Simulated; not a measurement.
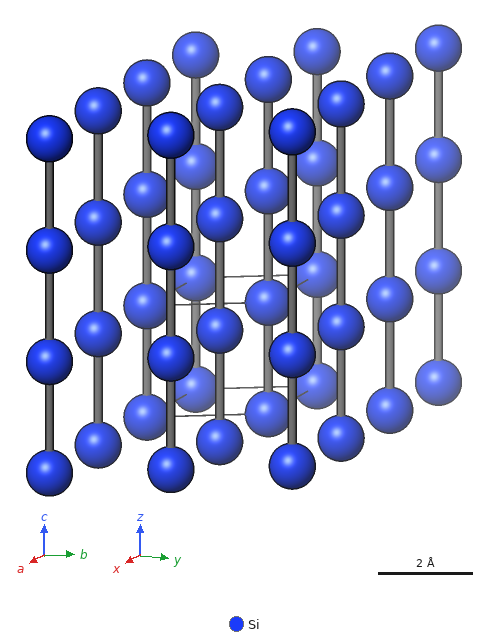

Crystalline Si (P6/mmm): the cell is strained equally along x and y and separately along z, with the atoms kept at their fractional coordinates. x, y and z are the Cartesian axes of the input. The picture shows the reference cell. The picture is a ball-and-stick view of the cell of the calculation, repeated 3 × 2 × 3 with one cell outlined, seen slightly off an axis.

Computed with DFT PBE, scalar-relativistic, plane waves, PAW. Set-up: plane-wave cutoff 420 eV; k-point mesh 24 × 24 × 20; occupations gaussian; smearing width 0.15 eV; no spin polarisation. Energies (free energies at the smearing named) are counted from the cell as listed in its source, which wasn't relaxed.

Input
```yaml
crystal:
  lattice:
    - [2.6205428149, 0.0, 0.0]
    - [-1.3102714075, 2.2694566494, 0.0]
    - [0.0, 0.0, 2.46635439]
  atoms:
    - { symbol: Si, position: [0.0, 0.0, 0.0] }
basis:
  ecutwfc: 420
kpoints:
  mp_grid: { grid: [24, 24, 20] }
hamiltonian:
  xc: pbe
scf:
  occupations: { method: gaussian, width: 0.15 }
output:
  forces: true
  stress: true
  eigenvalues: true
  write_density: true
  write_potential: true
  elf: true
  volumetric_format: npy
```

Command:
```bash
dft run input.yaml --threads 1 --pin off --max-ram 2560MiB --backend cpu --events-out ev --progress --plain --runs-dir out
```

Q: Predict the energy profile on a grid with rows −0.050, −0.025, 0.000, 0.025, 0.050 and columns −0.050, −0.025, 0.000, 0.025, 0.050 (strain along x and y; strain along z).

A: Rows: strain along x and y; columns: strain along z; values in meV/atom.

```csv
,−0.050,−0.025,0.000,0.025,0.050
−0.050,192.0,140.4,114.2,106.3,114.0
−0.025,101.1,55.9,34.5,32.6,44.8
0.000,54.6,16.4,0.0,1.6,18.3
0.025,42.9,11.4,0.7,5.7,24.7
0.050,61.3,33.0,27.9,37.1,57.9
```

In pairs of (strain along x and y; strain along z): the lowest computed point lies at (0.000, 0.000) (0.0 meV/atom), the highest at (−0.050, −0.050) (192.0 meV/atom). The valley is tilted: raising the in-plane strain is made harder by raising the strain along z. Over the ranges scanned the energy rises more along the first axis, the in-plane strain. The pressure runs from −9.4 GPa at (0.050, 0.050) to 29.6 GPa at (−0.050, −0.050).

As a map, interpolated between the computed points (dots):

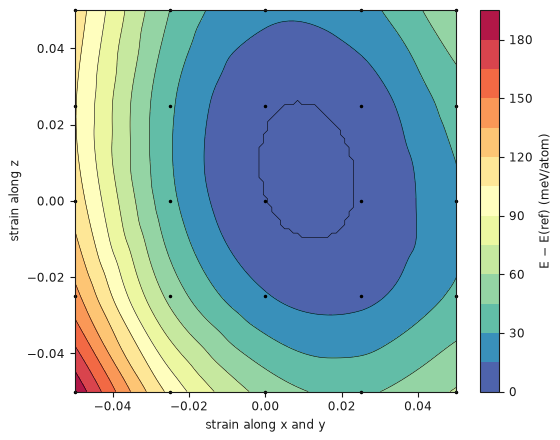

Run times: 25 of the runs behind this (PBE single point) took 3.7 to 8.9 s of wall time each (median 5.2 s), on one thread of Intel Xeon at 2.7 GHz. The hosts were shared with other jobs. The program was a development build.
